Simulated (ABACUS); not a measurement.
**Run report: GaAs, band-structure run (part 2 of 3)**

GaAs (P6₃mc, 4 atoms in the cell); Kohn-Sham DFT of a periodic cell, PBE, spin-orbit coupling, PseudoDojo NC FR 0.4 PBE standard, no spin polarisation (ABACUS 3.10.1); cutoff 1360.57 eV, 5×5×3 k-mesh, fermi-dirac of 0.05 eV. The structure derives from a Materials Project entry.

Geometry of the input (Å; fractional positions):
```
3.9936  0.0000  0.0000
-1.9968  3.4586  0.0000
0.0000  0.0000  6.5861
As 0.6667  0.3333  0.8740
As 0.3333  0.6667  0.3740
Ga 0.6667  0.3333  0.5000
Ga 0.3333  0.6667  1.0000
```

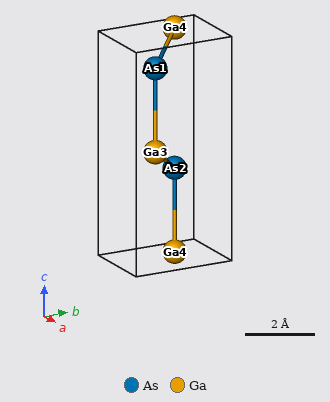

Fig. 1: The structure (ball-and-stick view of the cell of the calculation, seen slightly off an axis; atoms are numbered from 1 in the order of the input).

### What the program printed, continued
```
----------------------------------------------------------
 E_KohnSham     -730.0686723554      -9933.0938753279
 E_Harris       -729.0641485563      -9919.4266278835
 E_Fermi        0.6469884155         8.8027289902
----------------------------------------------------------

 LCAO ALGORITHM --------------- ION=   1  ELEC=   2--------------------------------
total magnetism (Bohr mag/cell)	-3.17171e-16	-2.92715e-16	-2.13965e-15
       absolute magnetism (Bohr mag/cell) = 6.5442e-15

 Density error is 0.0199385569649
----------------------------------------------------------
     Energy           Rydberg                 eV
----------------------------------------------------------
 E_KohnSham     -730.0707398803      -9933.1220054481
 E_Harris       -729.5241667998      -9925.6854971790
 E_Fermi        0.6588185564         8.9636863146
----------------------------------------------------------

 LCAO ALGORITHM --------------- ION=   1  ELEC=   3--------------------------------
total magnetism (Bohr mag/cell)	-2.65151e-16	-5.43427e-16	-1.78041e-15
       absolute magnetism (Bohr mag/cell) = 6.19008e-15

 Density error is 0.00667345460518
----------------------------------------------------------
     Energy           Rydberg                 eV
----------------------------------------------------------
 E_KohnSham     -730.0724327458      -9933.1450380646
 E_Harris       -729.8764895055      -9930.4790935121
 E_Fermi        0.6692383216         9.1054544941
----------------------------------------------------------

 LCAO ALGORITHM --------------- ION=   1  ELEC=   4--------------------------------
total magnetism (Bohr mag/cell)	3.27225e-17	2.62348e-16	2.27688e-15
       absolute magnetism (Bohr mag/cell) = 5.83779e-15

 Density error is 0.000754280797472
----------------------------------------------------------
     Energy           Rydberg                 eV
----------------------------------------------------------
 E_KohnSham     -730.0725797556      -9933.1470382358
 E_Harris       -729.9757892561      -9931.8301359305
 E_Fermi        0.6724220528         9.1487713784
----------------------------------------------------------

 LCAO ALGORITHM --------------- ION=   1  ELEC=   5--------------------------------
total magnetism (Bohr mag/cell)	-3.81629e-18	2.81934e-16	-1.41704e-15
       absolute magnetism (Bohr mag/cell) = 5.86227e-15

 Density error is 0.00018442648068
----------------------------------------------------------
     Energy           Rydberg                 eV
----------------------------------------------------------
 E_KohnSham     -730.0725844252      -9933.1471017693
 E_Harris       -730.0681344758      -9933.0865571017
 E_Fermi        0.6733279218         9.1610963596
----------------------------------------------------------

 LCAO ALGORITHM --------------- ION=   1  ELEC=   6--------------------------------
total magnetism (Bohr mag/cell)	5.99631e-16	7.14083e-17	6.45392e-16
       absolute magnetism (Bohr mag/cell) = 6.06169e-15

 Density error is 0.000121920170784
----------------------------------------------------------
     Energy           Rydberg                 eV
----------------------------------------------------------
 E_KohnSham     -730.0725858153      -9933.1471206816
 E_Harris       -730.0697156322      -9933.1080698371
 E_Fermi        0.6733614653         9.1615527420
----------------------------------------------------------

 LCAO ALGORITHM --------------- ION=   1  ELEC=   7--------------------------------
total magnetism (Bohr mag/cell)	-1.88501e-16	9.57856e-17	2.65527e-15
       absolute magnetism (Bohr mag/cell) = 6.37268e-15

 Density error is 1.29175887187e-05
----------------------------------------------------------
     Energy           Rydberg                 eV
----------------------------------------------------------
 E_KohnSham     -730.0725859155      -9933.1471220452
 E_Harris       -730.0704556883      -9933.1181388170
 E_Fermi        0.6734453791         9.1626944478
----------------------------------------------------------

 LCAO ALGORITHM --------------- ION=   1  ELEC=   8--------------------------------
total magnetism (Bohr mag/cell)	4.40204e-16	-5.90109e-17	8.03191e-16
       absolute magnetism (Bohr mag/cell) = 6.60754e-15

 Density error is 2.0628825244e-06
----------------------------------------------------------
     Energy           Rydberg                 eV
----------------------------------------------------------
 E_KohnSham     -730.0725859175      -9933.1471220732
 E_Harris       -730.0727708083      -9933.1496376413
 E_Fermi        0.6734658209         9.1629725730
----------------------------------------------------------

 LCAO ALGORITHM --------------- ION=   1  ELEC=   9--------------------------------
total magnetism (Bohr mag/cell)	-3.77876e-16	7.93569e-17	8.54366e-16
       absolute magnetism (Bohr mag/cell) = 6.87958e-15

 Density error is 9.40100543739e-07
----------------------------------------------------------
     Energy           Rydberg                 eV
----------------------------------------------------------
 E_KohnSham     -730.0725859176      -9933.1471220738
 E_Harris       -730.0724756333      -9933.1456215788
 E_Fermi        0.6734631622         9.1629363994
----------------------------------------------------------

 LCAO ALGORITHM --------------- ION=   1  ELEC=  10--------------------------------
total magnetism (Bohr mag/cell)	1.72247e-16	4.35205e-17	9.19895e-16
       absolute magnetism (Bohr mag/cell) = 5.43958e-15

 Density error is 1.52246528257e-07
----------------------------------------------------------
     Energy           Rydberg                 eV
----------------------------------------------------------
 E_KohnSham     -730.0725859176      -9933.1471220746
 E_Harris       -730.0726112854      -9933.1474672199
 E_Fermi        0.6734644790         9.1629543151
----------------------------------------------------------

 LCAO ALGORITHM --------------- ION=   1  ELEC=  11--------------------------------
total magnetism (Bohr mag/cell)	2.95439e-16	4.85239e-16	1.03824e-15
       absolute magnetism (Bohr mag/cell) = 6.41001e-15

 Density error is 3.0452909397e-08
----------------------------------------------------------
     Energy           Rydberg                 eV
----------------------------------------------------------
 E_KohnSham     -730.0725859176      -9933.1471220741
 E_KS(sigma->0) -730.0725769460      -9933.1470000093
 E_Harris       -730.0725905388      -9933.1471849487
 E_band         -43.7606821544       -595.3946256665
 E_one_elec     -386.4194728568      -5257.5066490087
 E_Hartree      230.4403509914       3135.3018226024
 E_xc           -178.8069546345      -2432.7934250567
 E_Ewald        -395.2864914745      -5378.1486264815
 E_entropy(-TS) -0.0000179432        -0.0002441296
 E_descf        0.0000000000         0.0000000000
 E_exx          0.0000000000         0.0000000000
 E_Fermi        0.6734642698         9.1629514691
----------------------------------------------------------

 charge density convergence is achieved
 final etot is -9933.1471221 eV
 EFERMI = 9.1629514691 eV

 STATE ENERGY(eV) AND OCCUPATIONS    NSPIN == 4
 1/75 kpoint (Cartesian) = 0.0000 0.0000 0.0000 (2584 pws)
       1       -26.8507      0.0133333
       2       -26.8507      0.0133333
       3       -26.8500      0.0133333
       4       -26.8500      0.0133333
       5       -26.8429      0.0133333
       6       -26.8429      0.0133333
       7       -26.8427      0.0133333
       8       -26.8427      0.0133333
       9       -26.1274      0.0133333
      10       -26.1274      0.0133333
      11       -26.1269      0.0133333
      12       -26.1269      0.0133333
      13       -26.1180      0.0133333
      14       -26.1180      0.0133333
      15       -26.1172      0.0133333
      16       -26.1172      0.0133333
      17       -26.1136      0.0133333
      18       -26.1136      0.0133333
      19       -26.1136      0.0133333
      20       -26.1136      0.0133333
      21       -6.42847      0.0133333
      22       -6.42847      0.0133333
      23       -6.40771      0.0133333
      24       -6.40771      0.0133333
      25       -6.40730      0.0133333
      26       -6.40730      0.0133333
      27       -6.40018      0.0133333
      28       -6.40018      0.0133333
      29       -5.99262      0.0133333
      30       -5.99262      0.0133333
      31       -5.97785      0.0133333
      32       -5.97785      0.0133333
      33       -5.94502      0.0133333
      34       -5.94502      0.0133333
      35       -5.93282      0.0133333
      36       -5.93282      0.0133333
      37       -5.93064      0.0133333
      38       -5.93064      0.0133333
      39       -5.91004      0.0133333
      40       -5.91004      0.0133333
      41       -3.91869      0.0133333
      42       -3.91869      0.0133333
      43       -2.24358      0.0133333
      44       -2.24358      0.0133333
      45        2.10018      0.0133333
      46        2.10018      0.0133333
      47        7.47329      0.0133333
      48        7.47329      0.0133333
      49        7.67717      0.0133333
      50        7.67717      0.0133333
      51        8.53127      0.0133333
      52        8.53127      0.0133333
      53        8.85426      0.0133056
      54        8.85426      0.0133056
      55        8.95462      0.0131298
      56        8.95462      0.0131298
      57        9.36556    0.000227844
      58        9.36556    0.000227844
      59        9.57385    3.59564e-06
      60        9.57385    3.59564e-06
      61        12.2503    2.03688e-29
      62        12.2503    2.03688e-29
      63        12.3810    1.49183e-30
      64        12.3810    1.49183e-30
      65        12.7249    1.53494e-33
      66        12.7249    1.53494e-33
      67        14.2031    2.22385e-46
      68        14.2031    2.22385e-46
      69        14.3300    1.75629e-47
      70        14.3300    1.75629e-47
      71        17.0136    8.61462e-71
      72        17.0136    8.61462e-71
      73        17.0264    6.66619e-71
      74        17.0264    6.66619e-71
      75        17.4731    8.79649e-75
      76        17.4731    8.79649e-75
      77        18.5612    3.10867e-84
      78        18.5612    3.10867e-84
      79        19.9288        0.00000
      80        19.9288        0.00000

 2/75 kpoint (Cartesian) = 0.050080 0.028914 0.0000 (2584 pws)
       1       -26.8506      0.0133333
       2       -26.8506      0.0133333
       3       -26.8500      0.0133333
       4       -26.8500      0.0133333
       5       -26.8427      0.0133333
       6       -26.8427      0.0133333
       7       -26.8425      0.0133333
       8       -26.8425      0.0133333
       9       -26.1273      0.0133333
      10       -26.1272      0.0133333
      11       -26.1269      0.0133333
      12       -26.1267      0.0133333
      13       -26.1180      0.0133333
      14       -26.1180      0.0133333
      15       -26.1173      0.0133333
      16       -26.1173      0.0133333
      17       -26.1134      0.0133333
      18       -26.1134      0.0133333
      19       -26.1133      0.0133333
      20       -26.1132      0.0133333
      21       -6.45489      0.0133333
      22       -6.42226      0.0133333
      23       -6.41332      0.0133333
      24       -6.41152      0.0133333
      25       -6.40835      0.0133333
      26       -6.40211      0.0133333
      27       -6.39503      0.0133333
      28       -6.38584      0.0133333
      29       -6.02923      0.0133333
      30       -5.98771      0.0133333
      31       -5.97876      0.0133333
      32       -5.95788      0.0133333
      33       -5.95183      0.0133333
      34       -5.93872      0.0133333
      35       -5.93502      0.0133333
      36       -5.93048      0.0133333
      37       -5.92963      0.0133333
      38       -5.92666      0.0133333
      39       -5.91307      0.0133333
      40       -5.91131      0.0133333
      41       -3.52973      0.0133333
      42       -3.52874      0.0133333
      43       -1.94494      0.0133333
      44       -1.94245      0.0133333
      45        2.22794      0.0133333
      46        2.26202      0.0133333
      47        5.37736      0.0133333
      48        5.41772      0.0133333
      49        6.00682      0.0133333
      50        6.02309      0.0133333
      51        6.92562      0.0133333
      52        6.92887      0.0133333
      53        8.05469      0.0133333
      54        8.07653      0.0133333
      55        8.37320      0.0133333
      56        8.37891      0.0133333
      57        10.6562    1.42777e-15
      58        10.7001    5.93133e-16
      59        11.0914    2.36833e-19
      60        11.1313    1.06608e-19
      61        12.9067    4.04584e-35
      62        12.9117    3.66125e-35
      63        13.0333    3.21465e-36
      64        13.0616    1.82704e-36
      65        13.1291    4.73388e-37
      66        13.1438    3.52748e-37
      67        15.0033    2.49169e-53
      68        15.0136    2.02802e-53
      69        15.5262    7.15572e-58
      70        15.5285    6.83487e-58
      71        15.7113    1.76450e-59
      72        15.7138    1.67798e-59
      73        16.9456    3.35451e-70
      74        16.9470    3.26032e-70
      75        17.1070    1.32976e-71
      76        17.1421    6.58727e-72
      77        18.7891    3.26128e-86
      78        18.8235    1.63954e-86
      79        19.5302        0.00000
      80        19.5502        0.00000
```

Cost: the PBE band structure with spin-orbit coupling behind this (4 atoms in its input) needed 29 s (wall time) on 4 MPI ranks of AMD EPYC 7R43 (Zen 3). The host was shared with other jobs.
